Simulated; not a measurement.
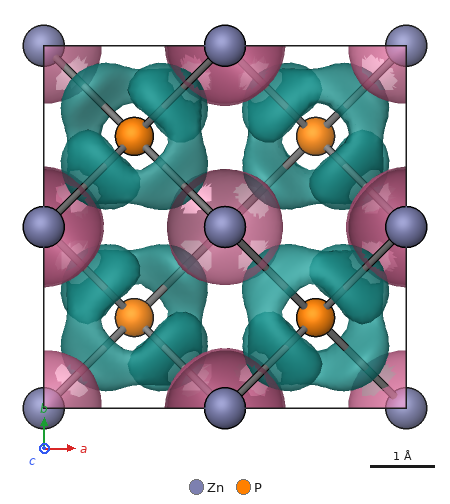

The picture shows: Zn$_{3}$P$_{2}$. Bonding charge density, ρ(crystal) − Σ ρ(neutral atoms): teal surfaces at +0.04 and pink ones at −0.04 e/Å³, in the conventional cell seen along the c axis (the regions close to the nuclei are left out). Cores are masked to 0.8 Å (Zn) and 0.8 Å (P).

Space group Pn-3m.

Method: DFT PBE, scalar-relativistic, plane waves, PAW.

Core electrons are frozen (PAW), so the fields are smoothed inside the atomic spheres.

```
Zn P
1.0
     5.68000    0.00000    0.00000
     0.00000    5.68000    0.00000
     0.00000    0.00000    5.68000
Zn P
6 4
Direct
  0.00000 0.50000 0.50000
  0.00000 0.50000 0.00000
  0.50000 0.00000 0.50000
  0.00000 0.00000 0.50000
  0.50000 0.00000 0.00000
  0.50000 0.50000 0.00000
  0.25000 0.25000 0.25000
  0.25000 0.75000 0.75000
  0.75000 0.75000 0.25000
  0.75000 0.25000 0.75000
```

Q: Where does charge go when the atoms form this crystal?

A: P–Zn (2.46 Å): Δρ is +0.06 e/Å³ at the midpoint.
- Zn–Zn (2.84 Å): Δρ is about zero at the midpoint.
- Over the whole cell, outside the masked cores, the largest gain, 0.07 e/Å³, lies 1.0 Å from a phosphorus nucleus and 1.4 Å from a zinc one, and the largest loss lies at the edge of the masked core of Zn.
- The rearranged charge, half the integral of |Δρ|, is about 0.19 e an atom.
- Bader charges: Zn +0.61 and P −0.92 e.

Run time: 49 s on 2 threads of Arm Neoverse V2, with other jobs on the host, peak memory 0.53 GiB.
